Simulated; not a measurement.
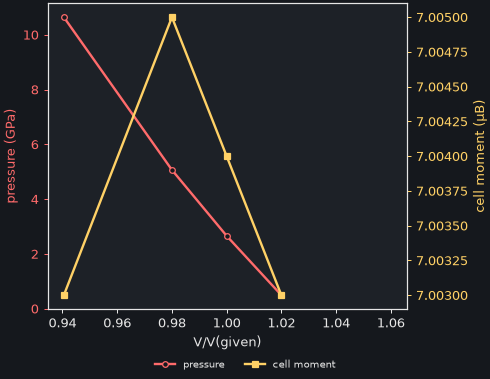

Plotted: pressure and cell moment against V/V(given) for GdRh, space group Pm-3m (No. 221).

Cell as given: a = 3.435 Å, b = 3.435 Å, c = 3.435 Å, α = 90.00°, β = 90.00°, γ = 90.00°; 2 atoms.

Computed with an electronic-structure code: periodic Kohn-Sham DFT of a crystal at fixed atoms, scaled to the stated factor times the given cell; pressure positive in compression. Level: PBE, collinear spin. The state reached is ferromagnetic.

method frozen-core PAW; relativity scalar; k mesh 10×10×10; occupations Fermi–Dirac; smearing width 0.05 eV; wave cutoff 420 eV; PAW set soft_2.

V(given) is 20.27 Å³/atom.

The point at V/V(given) 1.060 is left out of the plot. What does the calculation give there?

```tsv
V/V(given)	pressure (GPa)	cell moment (μB)
1.060	-3.2	7.000
```

Note: no spin-orbit coupling on heavy atoms; open f shell, the state may not be the lowest.

Run times: 5 timed runs behind this (inputs of 2 atoms) took 15 to 28 s of wall time each (median 17 s), on one thread of Arm Neoverse V1. The hosts were shared with other jobs. The program was a development build.
